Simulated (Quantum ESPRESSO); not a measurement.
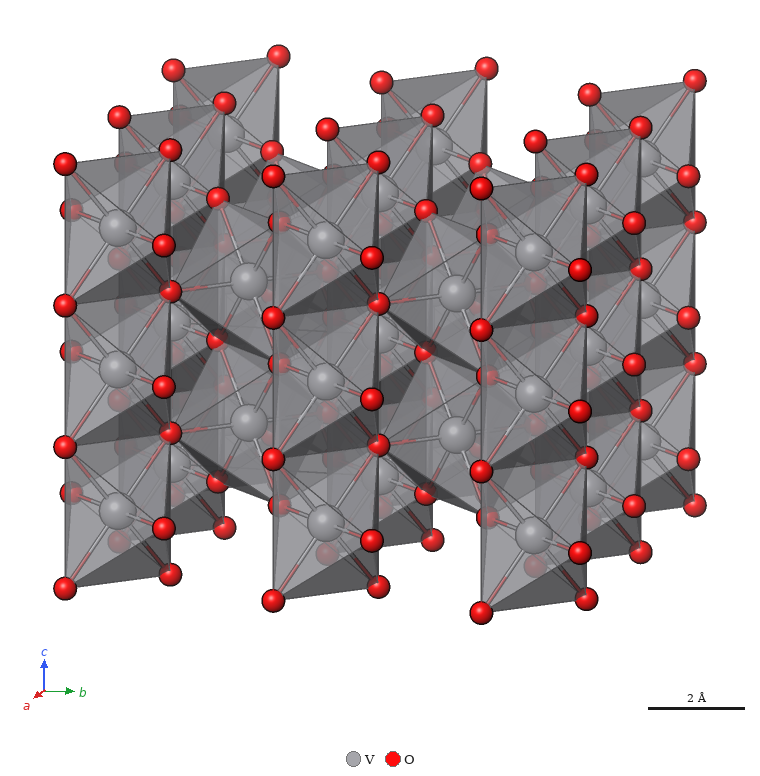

Fig. 1: The structure as given in the input (polyhedral view of the cell of the calculation, repeated 2 × 2 × 2, seen slightly off an axis; polyhedra are completed across the faces of the cell).

**Relaxation of cell and atoms of VO₂ (part 1 of 2)**

VO₂ (P4₂/mnm, 6 atoms in the cell), computed with Kohn-Sham DFT of a periodic cell, PW91, PseudoDojo 0.4.1 SR PBE standard, spin-polarised (Quantum ESPRESSO 7.5).

The structure derives from a Materials Project entry.

### The program's output
```
This program is part of the open-source Quantum ESPRESSO suite
     for quantum simulation of materials; please cite
         "P. Giannozzi et al., J. Phys.:Condens. Matter 21 395502 (2009);
         "P. Giannozzi et al., J. Phys.:Condens. Matter 29 465901 (2017);
         "P. Giannozzi et al., J. Chem. Phys. 152 154105 (2020);
          URL
     in publications or presentations arising from this work. More details at

     IMPORTANT: XC functional enforced from input :
     Exchange-correlation= PW91
                           (   1   4   2   2   0   0   0)
     Any further DFT definition will be discarded
     Please, verify this is what you really want

     Message from routine setup:
     using ibrav=0 with symmetry is DISCOURAGED, use correct ibrav instead

     G-vector sticks info
     --------------------
     sticks:   dense  smooth     PW     G-vecs:    dense   smooth      PW
     Sum        1941    1941    553                43333    43333    6489

     Using Slab Decomposition

     bravais-lattice index     =            0
     lattice parameter (alat)  =       8.5174  a.u.
     unit-cell volume          =     417.3683 (a.u.)^3
     number of atoms/cell      =            6
     number of atomic types    =            2
     number of electrons       =        50.00
     number of Kohn-Sham states=           37
     kinetic-energy cutoff     =      84.0000  Ry
     charge density cutoff     =     336.0000  Ry
     scf convergence threshold =      1.2E-09
     mixing beta               =       0.3000
     number of iterations used =            8  plain     mixing
     energy convergence thresh.=      1.0E-05
     force convergence thresh. =      4.0E-04
     press convergence thresh. =      3.0E-01
     Exchange-correlation= PW91
                           (   1   4   2   2   0   0   0)
     nstep                     =           40

     celldm(1)=   8.517377  celldm(2)=   0.000000  celldm(3)=   0.000000
     celldm(4)=   0.000000  celldm(5)=   0.000000  celldm(6)=   0.000000

     crystal axes: (cart. coord. in units of alat)
               a(1) = (   1.000000   0.000000   0.000000 )
               a(2) = (   0.000000   1.000000   0.000000 )
               a(3) = (   0.000000   0.000000   0.675463 )

     reciprocal axes: (cart. coord. in units 2 pi/alat)
               b(1) = (  1.000000  0.000000  0.000000 )
               b(2) = (  0.000000  1.000000  0.000000 )
               b(3) = (  0.000000  0.000000  1.480465 )

     PseudoPot. # 1 for V  read from file:
     V.upf
     Pseudo is Norm-conserving + core correction, Zval = 13.0
     Generated using ONCVPSP code by D. R. Hamann
     Using radial grid of 1536 points,  6 beta functions with:
                l(1) =   0
                l(2) =   0
                l(3) =   1
                l(4) =   1
                l(5) =   2
                l(6) =   2

     PseudoPot. # 2 for O  read from file:
     O.upf
     Pseudo is Norm-conserving + core correction, Zval =  6.0
     Generated using ONCVPSP code by D. R. Hamann
     Using radial grid of  936 points,  5 beta functions with:
                l(1) =   0
                l(2) =   0
                l(3) =   1
                l(4) =   1
                l(5) =   2

     atomic species   valence    mass     pseudopotential
     V                13.00    50.94150     V ( 1.00)
     O                 6.00    15.99900     O ( 1.00)

     Starting magnetic structure
     atomic species   magnetization
     V               0.154
     O               0.000

     16 Sym. Ops., with inversion, found ( 8 have fractional translation)

   Cartesian axes

     site n.     atom                  positions (alat units)
         1        V      tau(   1) = (   0.5000000   0.5000000   0.3377317  )
         2        V      tau(   2) = (   0.0000000   0.0000000   0.0000000  )
         3        O      tau(   3) = (   0.2003580   0.7996420   0.3377317  )
         4        O      tau(   4) = (   0.7996420   0.2003580   0.3377317  )
         5        O      tau(   5) = (   0.7003580   0.7003580   0.0000000  )
         6        O      tau(   6) = (   0.2996420   0.2996420   0.0000000  )

     number of k points=     9  Fermi-Dirac smearing, width (Ry)=  0.0037
                       cart. coord. in units 2pi/alat
        k(    1) = (   0.0000000   0.0000000   0.0000000), wk =   0.0222222
        k(    2) = (   0.0000000   0.0000000   0.2960930), wk =   0.0444444
        k(    3) = (   0.0000000   0.0000000   0.5921860), wk =   0.0444444
        k(    4) = (   0.0000000   0.3333333   0.0000000), wk =   0.0888889
        k(    5) = (   0.0000000   0.3333333   0.2960930), wk =   0.1777778
        k(    6) = (   0.0000000   0.3333333   0.5921860), wk =   0.1777778
        k(    7) = (   0.3333333   0.3333333   0.0000000), wk =   0.0888889
        k(    8) = (   0.3333333   0.3333333   0.2960930), wk =   0.1777778
        k(    9) = (   0.3333333   0.3333333   0.5921860), wk =   0.1777778

     Dense  grid:    43333 G-vectors     FFT dimensions: (  50,  50,  36)

     Generating pointlists ...
     new r_m :   0.1748 (alat units)  1.4888 (a.u.) for type    1
     new r_m :   0.1748 (alat units)  1.4888 (a.u.) for type    2

     Initial potential from superposition of free atoms

     starting charge      49.9979, renormalised to      50.0000
     Starting wfcs are   36 randomized atomic wfcs +    1 random wfcs

     Self-consistent Calculation

     iteration #  1     ecut=    84.00 Ry     beta= 0.30
     Davidson diagonalization with overlap
     ethr =  1.00E-02,  avg # of iterations =  5.3

     total energy              =    -427.71091576 Ry
     estimated scf accuracy    <       2.75673850 Ry

     total magnetization       =     2.00 Bohr mag/cell
     absolute magnetization    =     2.26 Bohr mag/cell

     iteration #  2     ecut=    84.00 Ry     beta= 0.30
     Davidson diagonalization with overlap
     ethr =  5.51E-03,  avg # of iterations =  2.1

     total energy              =    -428.15749041 Ry
     estimated scf accuracy    <       0.89247344 Ry

     total magnetization       =     2.05 Bohr mag/cell
     absolute magnetization    =     3.42 Bohr mag/cell

     iteration #  3     ecut=    84.00 Ry     beta= 0.30
     Davidson diagonalization with overlap
     ethr =  1.78E-03,  avg # of iterations =  1.3

     total energy              =    -428.32738179 Ry
     estimated scf accuracy    <       0.14841194 Ry

     total magnetization       =     2.00 Bohr mag/cell
     absolute magnetization    =     2.62 Bohr mag/cell

     iteration #  4     ecut=    84.00 Ry     beta= 0.30
     Davidson diagonalization with overlap
     ethr =  2.97E-04,  avg # of iterations =  2.4

     total energy              =    -428.35233900 Ry
     estimated scf accuracy    <       0.01470352 Ry

     total magnetization       =     2.00 Bohr mag/cell
     absolute magnetization    =     2.79 Bohr mag/cell

     iteration #  5     ecut=    84.00 Ry     beta= 0.30
     Davidson diagonalization with overlap
     ethr =  2.94E-05,  avg # of iterations =  1.9

     total energy              =    -428.35225332 Ry
     estimated scf accuracy    <       0.00319628 Ry

     total magnetization       =     2.00 Bohr mag/cell
     absolute magnetization    =     2.74 Bohr mag/cell

     iteration #  6     ecut=    84.00 Ry     beta= 0.30
     Davidson diagonalization with overlap
     ethr =  6.39E-06,  avg # of iterations =  2.6

     total energy              =    -428.35297963 Ry
     estimated scf accuracy    <       0.00134605 Ry

     total magnetization       =     2.00 Bohr mag/cell
     absolute magnetization    =     2.68 Bohr mag/cell

     iteration #  7     ecut=    84.00 Ry     beta= 0.30
     Davidson diagonalization with overlap
     ethr =  2.69E-06,  avg # of iterations =  1.6

     total energy              =    -428.35318654 Ry
     estimated scf accuracy    <       0.00001594 Ry

     total magnetization       =     2.00 Bohr mag/cell
     absolute magnetization    =     2.68 Bohr mag/cell

     iteration #  8     ecut=    84.00 Ry     beta= 0.30
     Davidson diagonalization with overlap
     ethr =  3.19E-08,  avg # of iterations =  2.2

     total energy              =    -428.35319027 Ry
     estimated scf accuracy    <       0.00002656 Ry

     total magnetization       =     2.00 Bohr mag/cell
     absolute magnetization    =     2.68 Bohr mag/cell

     iteration #  9     ecut=    84.00 Ry     beta= 0.30
     Davidson diagonalization with overlap
     ethr =  3.19E-08,  avg # of iterations =  1.3

     total energy              =    -428.35319267 Ry
     estimated scf accuracy    <       0.00000271 Ry

     total magnetization       =     2.00 Bohr mag/cell
     absolute magnetization    =     2.67 Bohr mag/cell

     iteration # 10     ecut=    84.00 Ry     beta= 0.30
     Davidson diagonalization with overlap
     ethr =  5.41E-09,  avg # of iterations =  2.5

     total energy              =    -428.35319280 Ry
     estimated scf accuracy    <       0.00000262 Ry

     total magnetization       =     2.00 Bohr mag/cell
     absolute magnetization    =     2.67 Bohr mag/cell

[... 68 further cycles ...]
     iteration #  7     ecut=    84.00 Ry     beta= 0.30
     Davidson diagonalization with overlap
     ethr =  7.55E-07,  avg # of iterations =  2.0

     total energy              =    -428.37480887 Ry
     estimated scf accuracy    <       0.00040824 Ry

     total magnetization       =     2.00 Bohr mag/cell
     absolute magnetization    =     2.48 Bohr mag/cell

     iteration #  8     ecut=    84.00 Ry     beta= 0.30
     Davidson diagonalization with overlap
     ethr =  7.55E-07,  avg # of iterations =  1.6

     total energy              =    -428.37489652 Ry
     estimated scf accuracy    <       0.00003649 Ry

     total magnetization       =     2.00 Bohr mag/cell
     absolute magnetization    =     2.48 Bohr mag/cell

     iteration #  9     ecut=    84.00 Ry     beta= 0.30
     Davidson diagonalization with overlap
     ethr =  7.30E-08,  avg # of iterations =  1.0

     total energy              =    -428.37490008 Ry
     estimated scf accuracy    <       0.00001030 Ry

     total magnetization       =     2.00 Bohr mag/cell
     absolute magnetization    =     2.49 Bohr mag/cell

     iteration # 10     ecut=    84.00 Ry     beta= 0.30
     Davidson diagonalization with overlap
     ethr =  2.06E-08,  avg # of iterations =  2.0

     total energy              =    -428.37490203 Ry
     estimated scf accuracy    <       0.00000478 Ry

     total magnetization       =     2.00 Bohr mag/cell
     absolute magnetization    =     2.50 Bohr mag/cell

     iteration # 11     ecut=    84.00 Ry     beta= 0.30
     Davidson diagonalization with overlap
     ethr =  9.57E-09,  avg # of iterations =  1.3

     total energy              =    -428.37490362 Ry
     estimated scf accuracy    <       0.00000009 Ry

     total magnetization       =     2.00 Bohr mag/cell
     absolute magnetization    =     2.50 Bohr mag/cell

     iteration # 12     ecut=    84.00 Ry     beta= 0.30
     Davidson diagonalization with overlap
     ethr =  1.70E-10,  avg # of iterations =  2.2

     total energy              =    -428.37490341 Ry
     estimated scf accuracy    <          8.5E-09 Ry

     total magnetization       =     2.00 Bohr mag/cell
     absolute magnetization    =     2.50 Bohr mag/cell

     iteration # 13     ecut=    84.00 Ry     beta= 0.30
     Davidson diagonalization with overlap
     ethr =  1.70E-11,  avg # of iterations =  2.0

     total energy              =    -428.37490354 Ry
     estimated scf accuracy    <          3.3E-09 Ry

     total magnetization       =     2.00 Bohr mag/cell
     absolute magnetization    =     2.50 Bohr mag/cell

     iteration # 14     ecut=    84.00 Ry     beta= 0.30
     Davidson diagonalization with overlap
     ethr =  6.63E-12,  avg # of iterations =  2.0

     total energy              =    -428.37490354 Ry
     estimated scf accuracy    <          3.3E-10 Ry

     total magnetization       =     2.00 Bohr mag/cell
     absolute magnetization    =     2.50 Bohr mag/cell

     iteration # 15     ecut=    84.00 Ry     beta= 0.30
     Davidson diagonalization with overlap
     ethr =  6.57E-13,  avg # of iterations =  1.5

     total energy              =    -428.37490357 Ry
     estimated scf accuracy    <          8.6E-11 Ry

     total magnetization       =     2.00 Bohr mag/cell
     absolute magnetization    =     2.50 Bohr mag/cell

     iteration # 16     ecut=    84.00 Ry     beta= 0.30
     Davidson diagonalization with overlap
     ethr =  1.72E-13,  avg # of iterations =  2.0

     Magnetic moment per site  (integrated on atomic sphere of radius R)
     atom   1 (R=0.175)  charge=  9.4828  magn=  0.8422
     atom   2 (R=0.175)  charge=  9.4828  magn=  0.8422
     atom   3 (R=0.175)  charge=  5.3171  magn= -0.0558
     atom   4 (R=0.175)  charge=  5.3171  magn= -0.0558
     atom   5 (R=0.175)  charge=  5.3171  magn= -0.0558
     atom   6 (R=0.175)  charge=  5.3171  magn= -0.0558

     End of self-consistent calculation

 ------ SPIN UP ------------

          k = 0.0000 0.0000 0.0000 (  5215 PWs)   bands (ev):

   -55.1795 -55.1706 -29.0221 -29.0221 -28.9380 -28.9380 -28.9378 -28.9191
    -9.0334  -7.5916  -7.0989  -7.0989   3.1600   3.7580   4.1758   5.5560
     5.5560   6.5305   6.5305   7.5088   8.8691   9.0046   9.0046   9.4261
     9.8893  10.1227  10.5705  10.5705  10.6783  12.7736  12.8343  15.0127
    15.0127  16.1336  17.7498  21.4472  21.4472

          k = 0.0000 0.0000 0.3177 (  5184 PWs)   bands (ev):
```

The PW91 cell relaxation behind this (6 atoms in its input) took 8.7 min (wall time) on one thread of Arm Neoverse V1. The command was `OMP_NUM_THREADS=1 pw.x -in pw.in > pw.out`. The host was shared with other jobs.
